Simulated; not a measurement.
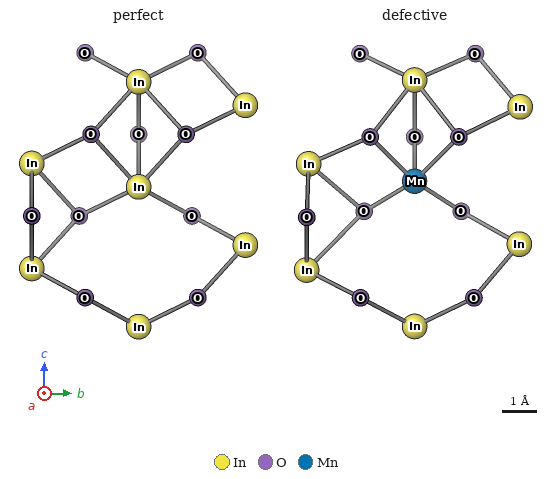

Left: perfect In$_{2}$O$_{3}$. Right: the same region with one point defect, after relaxing the atoms in a supercell of 40 sites. A ball-and-stick model of the atoms within 4.6 Å of one point, in a slice 3.4 Å thick across the line of sight, seen along the a axis.

Computed with an electronic-structure code, DFT PBE, scalar-relativistic, plane waves, PAW. Set-up: plane-wave cutoff 420 eV; k-point mesh 2 × 2 × 2; occupations gaussian; smearing width 0.01 eV; mesh shifted by (0.5, 0.5, 0.5); collinear spin. The cell is small and the k-mesh coarse, so the numbers are rough. A uniform background neutralises the charged cell. The axes drawn are those of the host's conventional cell.

Q: Which defect is it?

A: An indium atom is replaced by manganese.

The charge state of the cell is +1.

Q: What does the relaxation do around it?

A: In the host the In atom has 6 O at 2.16 to 2.29 Å; the Mn atom ends with 6 O at 1.92 to 2.04 Å. Of the host's atoms, an oxygen atom moves furthest from its site, by 0.31 Å. The Mn atom itself moves about 0.18 Å from where it was put, the exact value depending on how a shift of the host is counted. The cell's net moment is 3.00 μB.

Wall time of the runs with 40 atoms in the input, where recorded: PBE single point, 4 s on 4 threads of Arm Neoverse V1; PBE relaxation, 4.1 min on 4 threads of Arm Neoverse V2. Each time covers all that its run computed. The machines were shared, so the times are rough. The program was a development build.
